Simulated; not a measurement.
Structure data:

```yaml
crystal:
  lattice:
    - [5.25578, 0.00000, 0.00000]
    - [-2.62789, 4.55164, 0.00000]
    - [0.00000, 0.00000, 6.51711]
  atoms:
    - { symbol: Y, position: [0.33333, 0.66667, 0.75000] }
    - { symbol: Y, position: [0.66667, 0.33333, 0.25000] }
    - { symbol: Y, position: [0.00000, 0.00000, 0.00000] }
    - { symbol: Y, position: [0.00000, 0.00000, 0.50000] }
    - { symbol: In, position: [0.33333, 0.66667, 0.25000] }
    - { symbol: In, position: [0.66667, 0.33333, 0.75000] }
```

Before looking at a picture, describe the arrangement of atoms.

The compound is Y2In. Space group: P6_3/mmc (No. 194). Lattice: primitive hexagonal. The prototype is Ni₂In type. One cell contains 4 Y, 2 In, 6 atoms in all. Each In atom has eleven Y at 3.03 to 3.44 Å around it. Y takes two kinds of site: 2d with six Y and five In (3.44 Å to Y, 3.03 to 3.26 Å to In); 2a with eight Y and six In (3.26 to 3.44 Å to Y, 3.44 Å to In). The bonds build a three-dimensional framework.

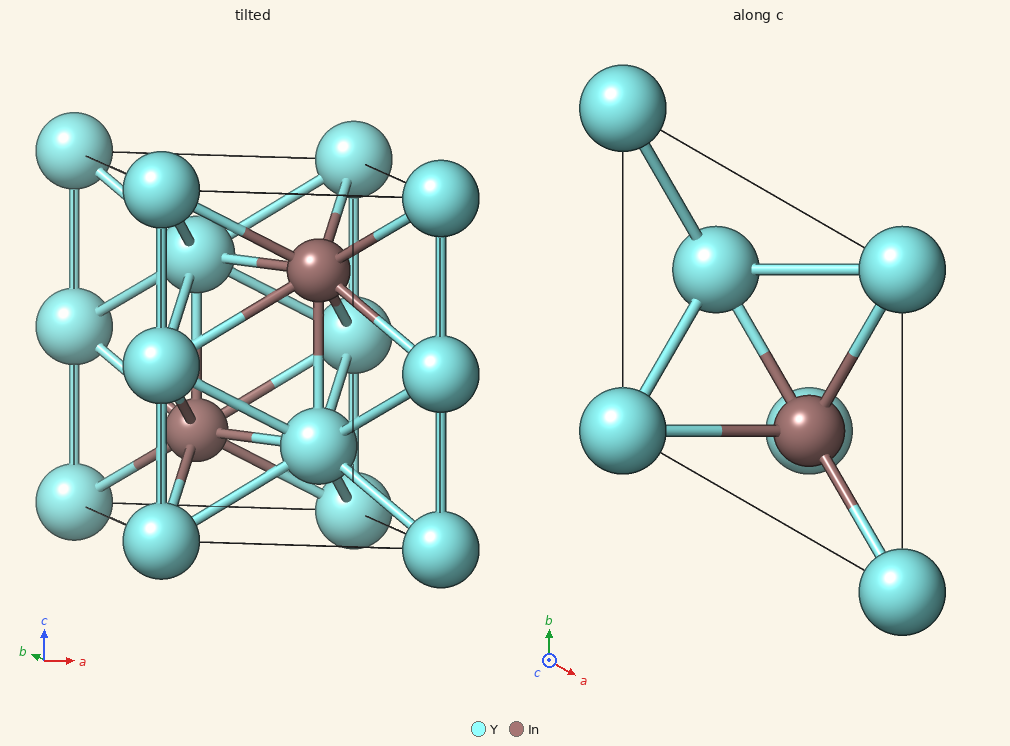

The crystal in a ball-and-stick representation, seen slightly off an axis and along the c axis. One conventional unit cell is framed, with atoms on its boundary repeated. Colours: yttrium teal, indium brown.

The cell started as a structure based on an entry of the Crystallography Open Database. It was relaxed at fixed volume with the program, DFT PBE, scalar-relativistic, plane waves, PAW.

At this level of theory the cell isn't at rest (compressed, at 6 GPa), so its distances can differ from those at equilibrium, the more so the softer the solid.

Time and hardware: the PBE fixed-volume relaxation behind this (6 atoms in its input) took 64 s of wall time on one thread of Intel Xeon Platinum 8375C (Ice Lake), with a peak memory of 0.7 GiB. Launch command: `dft run input.yaml --threads 1 --pin off --max-ram 2560MiB --backend cpu --events-out ev --progress --plain --runs-dir out`. The host was shared, so the time is rough. The program was a development build.
